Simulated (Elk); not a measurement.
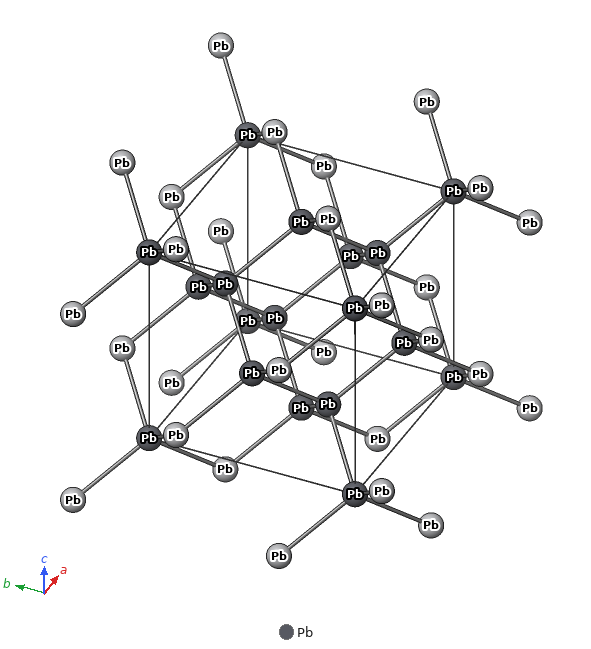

Crystal structure, ball-and-stick style, seen from a general direction. The lines enclose the drawn cell (a repeat of the simulation cell); boundary atoms appear with their images. Atoms outside the box are added where they are bonded to one inside, in fainter colours. Cell: a = 6.878 Å, b = 6.878 Å, c = 6.809 Å, α = 90.00°, β = 90.00°, γ = 90.00°.

Notes on the structure:

- The element is lead.
- Strictly the space group is I4_1/amd (No. 141, within 0.01 Å). It is a distorted form of a face-centred cubic structure, space group Fd-3m (No. 227) within 0.25 Å: diamond.
- The cell holds eight atoms.
- The coordination shell of Pb holds four Pb in a tetrahedral arrangement at about 3.0 Å.
- The bonds build a three-dimensional framework.

The structure comes from a structure listed in the Materials Project. The cell was then strained or its atoms displaced on purpose. A calculation with Elk used it as input.

The Elk run behind this (2 atoms in its input) took 61 s (wall time) on one thread of Arm Neoverse N1. Launch command: `OMP_NUM_THREADS=1 elk`. The host was shared with other jobs, which can slow a run.
